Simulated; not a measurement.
The calculation's input:

```
crystal:
  lattice:
    - [3.8715161645, 0.0, 0.0]
    - [0.0, 3.8715161645, 0.0]
    - [0.0, 0.0, 4.0630963458]
  atoms:
    - { symbol: K, position: [0.5, 0.5, 0.5] }
    - { symbol: Mg, position: [0.0, 0.0, 0.0] }
    - { symbol: F, position: [0.0, 0.5, 0.0] }
    - { symbol: F, position: [0.0, 0.0, 0.5] }
    - { symbol: F, position: [0.5, 0.0, 0.0] }
basis:
  ecutwfc: 420
kpoints:
  mp_grid: { grid: [6, 6, 6] }
hamiltonian:
  xc: pbesol
scf:
  occupations: { method: gaussian, width: 0.02 }
output:
  forces: true
  stress: true
  eigenvalues: true
  write_density: true
  write_potential: true
  elf: true
  volumetric_format: npy
relax:
  adjacent_minimum: "off"
  f_tol: 0.008
  max_steps: 40
  cell: { stress_tol: 0.015, fix: [a, b, gamma] }
```

Run with:

```sh
dft run input.yaml --threads 1 --pin off --max-ram 2560MiB --backend cpu --events-out ev --progress --plain --runs-dir out
```

Below, planes, directions and counts refer to the conventional cell (a = 3.87 Å, b = 3.87 Å, c = 4.07 Å, α = 90.00°, β = 90.00°, γ = 90.00°).

The fields are those of the relaxed geometry.

Space group P4/mmm; a structure from a database of computed crystals, not necessarily the ambient phase; changed on purpose from its base cell (biaxial strain in the a-b plane, c and atoms relaxed: -3.0 %); computed pressure about 4 GPa in this cell.

Theory: DFT PBEsol, scalar-relativistic, plane waves, PAW.

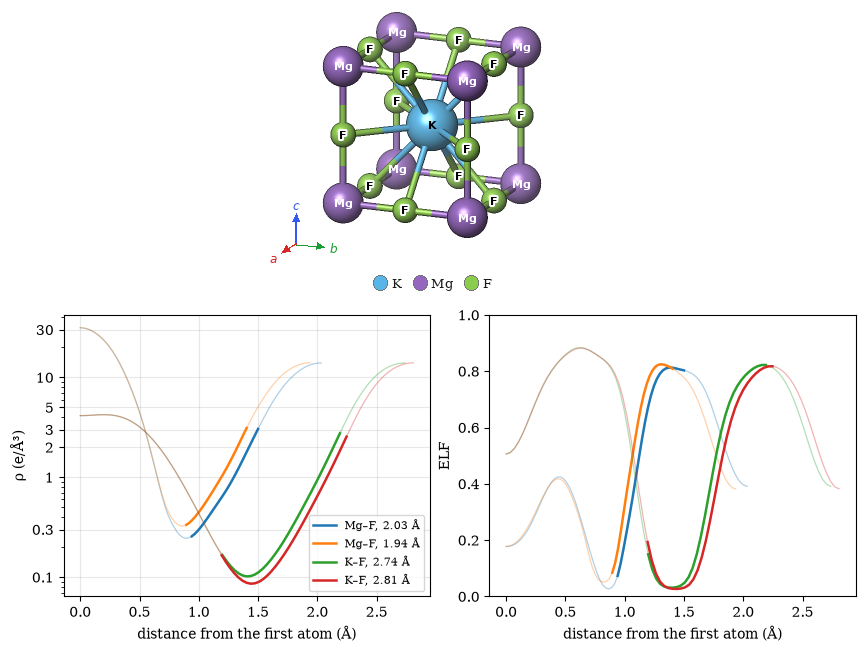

KMgF₃. Valence charge density (pseudo) and electron localisation function along straight lines between neighbouring atoms. Thin, pale parts lie inside the atomic spheres. The structure is drawn too.

In a PAW calculation such maps are meaningful between the atoms, not at the nuclei.

What kind of bonding do the profiles show?

Mg–F (2.03 Å): ρ is about 0.32 e/Å³ halfway; the ELF peaks at about 0.80 in the valence shell of F, 0.7 Å from its nucleus, and is about 0.25 at the midpoint: an ionic contact with no shared pair.
Mg–F (1.94 Å): the density is about 0.4 e/Å³ at the midpoint; the ELF peaks at about 0.80 in the valence shell of F, 0.6 Å from its nucleus, and is about 0.25 at the midpoint: a largely ionic contact.
K–F (2.74 Å): ρ is about 0.1 e/Å³ halfway; the ELF is about 0.05 at the midpoint; a largely ionic contact.
K–F (2.81 Å): the density is about 0.09 e/Å³ at the midpoint; the ELF is about 0 at the midpoint (an ionic contact with no shared pair).

The PBEsol cell relaxation behind this (5 atoms in its input) took 17 s of wall time on one thread of Arm Neoverse V1, with a peak memory of 0.35 GiB. The host was shared with other jobs. The program was a development build.
